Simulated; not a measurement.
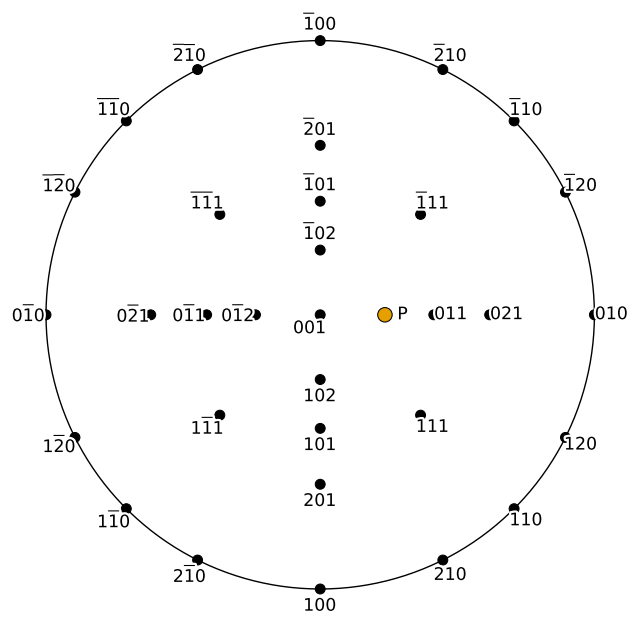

Crystal: In2Au, the geometry relaxed with the program, DFT PBE+D3(BJ), scalar-relativistic, plane waves, PAW. Stereographic projection of plane normals (upper hemisphere) centred on (0 0 1). All values are computed from the atomic coordinates in the standard setting (tolerance 0.002 Å).

a = 6.586 Å, b = 6.586 Å, c = 6.586 Å, α = 90.00°, β = 90.00°, γ = 90.00°.

**Index the pole marked P.**

P is (0 1 2), 26.6° from the centre.

**What is the angle between the normals of (0 −2 1) and (1 −1 1), and what are their d_hkl = 1/|g|?**

39.2°; d = 2.945 Å and 3.802 Å.

The PBE+D3(BJ) cell relaxation behind this (3 atoms in its input) took 28 s of wall time on one thread of Arm Neoverse V2, with a peak memory of 0.42 GiB. The host was shared with other jobs. The program was a development build.
